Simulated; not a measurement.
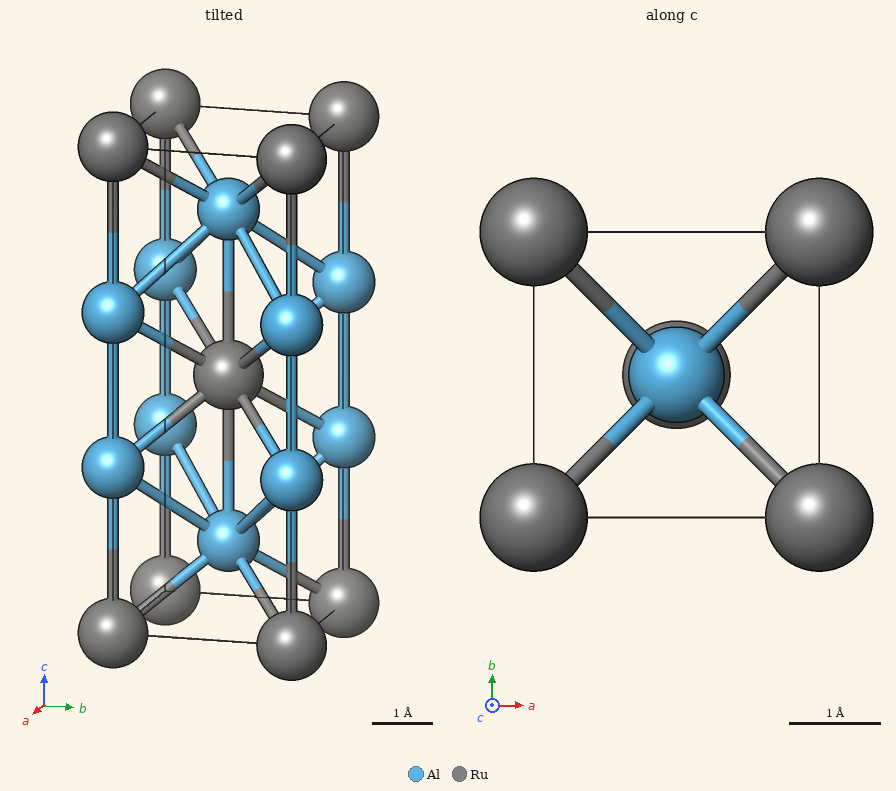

The image is a ball-and-stick drawing of a crystal, viewed slightly off an axis and along the c axis. The lines enclose the conventional unit cell; boundary atoms appear with their images.

Al$_{2}$Ru, space group I4/mmm (No. 139), a = 3.150 Å, b = 3.150 Å, c = 8.474 Å, α = 90.00°, β = 90.00°, γ = 90.00°. The initial geometry was a structure listed in the Materials Project. Earlier steps of the study may have refined or changed the cell and positions. It was the input of a calculation with the program.

This one geometry was computed with an electronic-structure code (DFT, plane waves, PAW) at four levels of theory: LDA, r2SCAN, PBE with spin-orbit coupling and PBE.

> Which level gives the highest pressure at this volume, and what does that say about its equilibrium volume?

Highest: PBE with spin-orbit coupling (0.0 GPa) and PBE (0.0 GPa), which points to the largest equilibrium volume. Lowest, with the smallest volume: LDA (-8.2 GPa). Levels within 0.5 GPa of each other can't be told apart.

> How does the band gap change with the level of theory?

All levels give a metal.

> Collect the results in a table.

| level | cutoff (eV) | k-mesh of the run's cell | gap (eV) | pressure (GPa) |
| --- | --- | --- | --- | --- |
| LDA | 420 | 18×18×18 | metal | -8.2 |
| r2SCAN | 500 | 18×18×18 | metal | -3.8 |
| PBE with spin-orbit coupling | 420 | 18×18×18 | metal | 0.0 |
| PBE | 420 | 18×18×18 | metal | 0.0 |

Gaps are taken on the k-mesh, the band path or extra points of each run.

Wall-clock times with 3 atoms in the input: LDA single point, 72 s; PBE single point, 73 s; r2SCAN single point, 2.4 min; PBE single point with spin-orbit coupling, 2.7 min. They ran on one thread of Arm Neoverse V2. Launch command: `dft run input.yaml --threads 1 --pin off --max-ram 2560MiB --backend cpu --events-out ev --progress --plain --runs-dir out`. This isn't a like-for-like benchmark. The hosts were shared with other jobs. The program was a development build.
